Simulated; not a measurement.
## What a change does: geometry relaxation on InP3

System: InP3 (P1, 8 atoms in the cell).
Method of run A: DFT, LDA, plane waves, PAW, spin-polarised.

The structure derives from an entry of the Crystallography Open Database. Text and figures count atoms from 1; the logs count them from 0 in places.

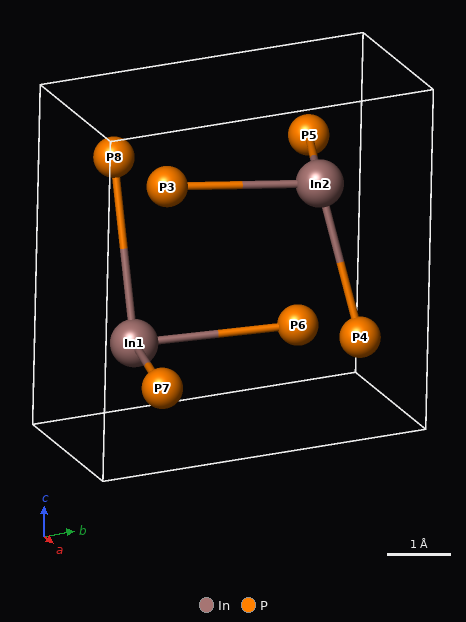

The input geometry (ball-and-stick view of the cell of the calculation, seen slightly off an axis; atoms are numbered from 1 in the order of the input). An atom can appear more than once, as a periodic image.

### Input, run A
```yaml
crystal:
  lattice:
    - [3.5478241332, 1.9933194232, 3.2926956183]
    - [-3.560155845, 1.8978569073, 3.3693546675]
    - [-0.0888388198, -4.3324779513, 3.6206098018]
  atoms:
    - { symbol: In, position: [0.2807874302, 0.2475285884, 0.2483553516] }
    - { symbol: In, position: [0.7232147024, 0.7149685846, 0.7206655705] }
    - { symbol: P, position: [0.7730758484, 0.2298566843, 0.7944607229] }
    - { symbol: P, position: [0.822090313, 0.8289556819, 0.2674951282] }
    - { symbol: P, position: [0.2353119872, 0.7856395237, 0.7712938369] }
    - { symbol: P, position: [0.2251490397, 0.767364028, 0.2125225487] }
    - { symbol: P, position: [0.7797917535, 0.2272685364, 0.2022062636] }
    - { symbol: P, position: [0.1605789255, 0.1984183727, 0.7830005776] }
basis:
  ecutwfc: 420
  xc_grid: 4
kpoints:
  mp_grid: { grid: [6, 6, 6] }
hamiltonian:
  xc: lda
scf:
  occupations: { method: gaussian, width: 0.15 }
output:
  forces: true
  eigenvalues: true
  stress: true
relax:
  adjacent_minimum: "off"
  f_tol: 0.01
  max_steps: 80
  cell: { stress_tol: 0.1 }
magnetization:
  spin_polarized: true
```

Command:
```bash
dft run input.yaml --threads 2 --pin off --max-ram 5120MiB --backend cpu --events-out ev --progress --plain --runs-dir out
```

Hardware: 2 threads of AMD EPYC (Zen 5), 32 GiB of memory available, shared host.

### Output, shortened to warnings, some set-up lines, iterations and results (run A)
```
Basis set: ecut = 420 eV, 2971 PW (Γ), exchange–correlation on 144×144×160 points (64 copies of the dense FFT grid, shifted against one another)
Symmetry: 1 space group operations
k-points: 112 of 216 (time reversal used)
Initial density: superposition of atomic densities (chi_scale 0.1, normalization cell, long waves kept (reshape's long-wave potential 0.01 eV rms))
[...]
SCF iter   1: F=—  HF=-15269.788420 eV  |F-HF|=—  |Δ(HF+E_count)|=         —  Δρ=1.75e-2 (↑1.75e-2 ↓1.75e-2)  dr2=1.62e0  dr2_m=0.00e0  M=0.000 μB ∫|m|=0.000 μB  β_m=0.30  …
SCF iter   2: F=—  HF=-15266.473692 eV  |F-HF|=—  |Δ(HF+E_count)|=    3.31e0  Δρ=1.98e-2 (↑1.98e-2 ↓1.79e-2)  dr2=6.51e-1  dr2_m=3.16e-1  M=3.698 μB ∫|m|=3.698 μB  …
SCF iter   3: F=—  HF=-15269.204734 eV  |F-HF|=—  |Δ(HF+E_count)|=         —  Δρ=1.96e-2 (↑1.69e-2 ↓1.96e-2)  dr2=8.98e-1  dr2_m=2.30e-1  M=0.446 μB ∫|m|=0.477 μB  β_m=0.30  …
SCF iter   4: F=—  HF=-15269.238082 eV  |F-HF|=—  |Δ(HF+E_count)|=   3.33e-2  Δρ=1.46e-2 (↑1.26e-2 ↓1.46e-2)  dr2=5.18e-1  dr2_m=1.24e-1  M=0.348 μB ∫|m|=0.375 μB  β_m=0.65  …
SCF iter   5: F=—  HF=-15269.273878 eV  |F-HF|=—  |Δ(HF+E_count)|=   3.58e-2  Δρ=1.26e-3 (↑1.19e-3 ↓1.26e-3)  dr2=8.36e-3  dr2_m=6.12e-4  M=0.016 μB ∫|m|=0.034 μB  β_m=0.82  …
[... 41 lines ...]
SCF iter   3: F=—  HF=-15270.955491 eV  |F-HF|=—  |Δ(HF+E_count)|=   2.41e-6  Δρ=1.18e-6 (↑1.18e-6 ↓1.18e-6)  dr2=1.30e-8  dr2_m=0.00e0  M=0.000 μB ∫|m|=0.000 μB  β_m=0.69  …
SCF iter   4: F=—  HF=-15270.955491 eV  |F-HF|=—  |Δ(HF+E_count)|=   2.42e-9  Δρ=6.39e-7 (↑6.39e-7 ↓6.39e-7)  dr2=4.86e-9  dr2_m=0.00e0  M=0.000 μB ∫|m|=0.000 μB  β_m=0.85  …
SCF iter   5: F=-15270.955491 eV  HF=-15270.955491 eV  |F-HF|=5.09e-11  |Δ(HF+E_count)|=  9.79e-10  Δρ=1.60e-7 (↑1.60e-7 ↓1.60e-7)  dr2=1.34e-10  dr2_m=0.00e0  M=0.000 μB …
SCF 6 converged in 5 iterations: F = -15270.955491 eV  dr2 = 1.34e-10
relax step   6: F+E_penalty+E_count = -15270.95549093 eV  Δ(F+E_penalty+E_count) = -2.587e-3 eV  max|allowed force component| = 4.035e-3 eV/Å  Δτ_max = 0.0000 Å  P = +0.046 …
basis re-selected at this cell: Δ(F+E_penalty+E_count) = -2.587e-3 eV, ΔP = +0.025 GPa vs the last step (what re-selecting the basis moved, of the pressure what is left beyond the Pulay correction that the steps carried, after the strain that the cell walked since its last selection, with what the …
SCF converged after 5 iterations
Magnetization: 0.0000 μB (28.0000 up, 28.0000 down)
Absolute magnetization: 0.0000 μB (∫|ρ↑−ρ↓|)
Spin contamination: 0.0000 ħ² per cell (⟨S²⟩ above its minimum at these occupations)
Per-site moments (μB) at R_I (Å): [(0.0, 1.077670111259196), (0.0, 1.0777076450693563), (0.0, 0.9092694818711197), (0.0, 0.9093796836294353), (0.0, 0.9092606643828771), (0.0, 0.9092606643828771), (0.0, 0.9092694818711197), (0.0, 0.9093724139847648)]
Free energy (F): -15270.955491 eV
Harris-Foulkes:  -15270.955491 eV  (|F-HF|=5.09e-11)
Internal energy: -15270.946559 eV  (E = F + TS)
E sigma→0 (E₀):  -15270.951025 eV
Entropy (-TS):   -0.008932 eV (-1.116 meV/atom)
Fermi energy:    8.705659 eV
--- Per-component energies (eV) ---
  E_band       = -1.897648
  E_kinetic    = 914.571496
  E_local      = -2806.831592  (includes V_loc(G=0)·N_el)
  E_nonlocal   = 952.888851
  E_hartree    = 1082.723054
  E_xc         = -795.859796
  E_vxc        = -569.828782  (∫ρ·V_xc dr)
  E_paw        = -11272.291217  (= ΣΔE_a)
  E_vpaw       = -658.143729  (= ΣTr[D̂ρ^β])
  E_aug_tail   = 0.000070  (compensation charges beyond the density's cutoff)
  E_ewald      = -3347.420607
  E_core_change = 1.273182  (= ΣΔE_core)
  E_smearing   = -0.008932  (= −TS)
  E_closure    = -0.000000  (closes the sum)
  Σ components = -15270.955491   (vs F -15270.955491, Δ=0.00e0)
--- Forces (eV/Å), atoms counted from 1 ---
  atom   1  In    -0.00108514    -0.00055883     0.00104300
  atom   2  In     0.00068360     0.00015736    -0.00071593
  atom   3  P     -0.00175049     0.00198539     0.00112863
  atom   4  P     -0.00026163    -0.00172237     0.00212891
  atom   5  P      0.00403486     0.00145764     0.00120311
  atom   6  P      0.00085022    -0.00199414    -0.00138953
  atom   7  P     -0.00282079    -0.00082050    -0.00114344
[...]
```

For run B the input was changed thus:
```diff
-  xc_grid: 4
-magnetization:
-  spin_polarized: true
```

Predict how the results change.

The energy is the same within 0.01 meV per atom. The SCF takes 34 iterations over all geometry steps against 39. The two runs start from different initial densities, which also moves the count.

### Output, shortened to warnings, some set-up lines, iterations and results (run B)
```
Basis set: ecut = 420 eV, 2971 PW (Γ)
Symmetry: 1 space group operations
k-points: 112 of 216 (time reversal used)
Initial density: superposition of atomic densities (neutral atoms: chi_scale 0, normalization atom), corrected by the library's trained network
[...]
SCF iter   1: F=—  HF=-15269.295774 eV  |F-HF|=—  |Δ(HF+E_count)|=         —  Δρ=7.53e-3  dr2=7.78e-2  ethr=1.77e-3  ⟨swp⟩=9.5  Hψ=22611  notcnv=0
SCF iter   2: F=—  HF=-15269.282943 eV  |F-HF|=—  |Δ(HF+E_count)|=   1.28e-2  Δρ=4.15e-3  dr2=2.86e-2  ethr=1.39e-4  ⟨swp⟩=2.2  Hψ=6403  notcnv=0
SCF iter   3: F=—  HF=-15269.274578 eV  |F-HF|=—  |Δ(HF+E_count)|=   8.36e-3  Δρ=5.56e-4  dr2=9.83e-4  ethr=5.10e-5  ⟨swp⟩=2.7  Hψ=6720  notcnv=0
SCF iter   4: F=—  HF=-15269.274335 eV  |F-HF|=—  |Δ(HF+E_count)|=   2.44e-4  Δρ=1.91e-4  dr2=1.38e-4  ethr=1.76e-6  ⟨swp⟩=2.2  Hψ=5171  notcnv=0
SCF iter   5: F=—  HF=-15269.274306 eV  |F-HF|=—  |Δ(HF+E_count)|=   2.85e-5  Δρ=4.99e-5  dr2=7.67e-6  ethr=2.46e-7  ⟨swp⟩=2.0  Hψ=5177  notcnv=0
[... 36 lines ...]
SCF iter   3: F=—  HF=-15270.955489 eV  |F-HF|=—  |Δ(HF+E_count)|=   1.30e-6  Δρ=1.83e-6  dr2=9.14e-9  ethr=1.10e-9  ⟨swp⟩=2.4  Hψ=6497  notcnv=0
SCF iter   4: F=—  HF=-15270.955489 eV  |F-HF|=—  |Δ(HF+E_count)|=   1.61e-9  Δρ=8.78e-7  dr2=2.80e-9  ethr=1.63e-11  ⟨swp⟩=2.8  Hψ=6760  notcnv=0
SCF iter   5: F=-15270.955489 eV  HF=-15270.955489 eV  |F-HF|=3.27e-11  |Δ(HF+E_count)|=  6.11e-10  Δρ=2.02e-7  dr2=6.73e-11  ethr=1.00e-12  ⟨swp⟩=7.4  Hψ=21084  notcnv=0
SCF 6 converged in 5 iterations: F = -15270.955489 eV  dr2 = 6.73e-11
relax step   6: F+E_penalty+E_count = -15270.95548886 eV  Δ(F+E_penalty+E_count) = -2.586e-3 eV  max|allowed force component| = 4.022e-3 eV/Å  Δτ_max = 0.0000 Å  P = +0.046 …
basis re-selected at this cell: Δ(F+E_penalty+E_count) = -2.586e-3 eV, ΔP = +0.025 GPa vs the last step (what re-selecting the basis moved, of the pressure what is left beyond the Pulay correction that the steps carried, after the strain that the cell walked since its last selection, with what the …
SCF converged after 5 iterations
Free energy (F): -15270.955489 eV
Harris-Foulkes:  -15270.955489 eV  (|F-HF|=3.27e-11)
Internal energy: -15270.946557 eV  (E = F + TS)
E sigma→0 (E₀):  -15270.951023 eV
Entropy (-TS):   -0.008932 eV (-1.116 meV/atom)
Fermi energy:    8.705635 eV
--- Per-component energies (eV) ---
  E_band       = -1.898646
  E_kinetic    = 914.571507
  E_local      = -2806.837072  (includes V_loc(G=0)·N_el)
  E_nonlocal   = 952.888804
  E_hartree    = 1082.725217
  E_xc         = -795.859784
  E_vxc        = -569.828770  (∫ρ·V_xc dr)
  E_paw        = -11272.291197  (= ΣΔE_a)
  E_vpaw       = -658.143724  (= ΣTr[D̂ρ^β])
  E_aug_tail   = 0.000070  (compensation charges beyond the density's cutoff)
  E_ewald      = -3347.417283
  E_core_change = 1.273182  (= ΣΔE_core)
  E_smearing   = -0.008932  (= −TS)
  E_closure    = -0.000000  (closes the sum)
  Σ components = -15270.955489   (vs F -15270.955489, Δ=0.00e0)
--- Forces (eV/Å), atoms counted from 1 ---
  atom   1  In    -0.00107511    -0.00050127     0.00099259
  atom   2  In     0.00067620     0.00008850    -0.00077488
  atom   3  P     -0.00175008     0.00197815     0.00109133
  atom   4  P     -0.00024785    -0.00174105     0.00206651
  atom   5  P      0.00402215     0.00140939     0.00130286
  atom   6  P      0.00087503    -0.00189772    -0.00142433
  atom   7  P     -0.00286111    -0.00074221    -0.00104394
  atom   8  P      0.00036057     0.00140609    -0.00221017
  max |Σ_I F_I| component: 2.02e-7 eV/Å
--- Stress (GPa, compression-positive) ---
        0.085873      -0.009722      -0.001380
       -0.009722       0.047518       0.033421
       -0.001380       0.033421       0.004465
  P = ⅓ Tr σ = 0.0460 GPa (0.460 kbar)
--- Relaxed structure (5 steps of the walk, 5 accepted, 1 SCFs on fresh bases) ---
[...]
```

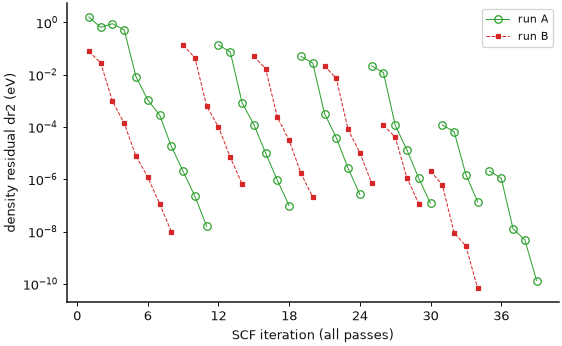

Convergence of the two runs: density residual dr2 against the SCF iteration. A break in a curve parts two SCF passes. Run A takes 39 iterations in all, and run B takes 34.

### The two runs side by side

```csv
quantity,run A,run B
outcome,converged,converged
free energy per atom (eV),−1908.8694,−1908.8694
"energy per atom, smearing taken to zero (eV)",−1908.8689,−1908.8689
gap on the mesh (eV),0.00,0.00
net moment of the cell (μB),0.00,–
absolute moment of the cell (μB),0.00,–
pressure (GPa),0.05,0.05
largest force (eV/Å),0.004,0.004
SCF iterations,39,34
irreducible k-points,112,112
wall time (shared host),89 s,76 s
```

For run A: Warnings: spin is on but no starting moments are given.
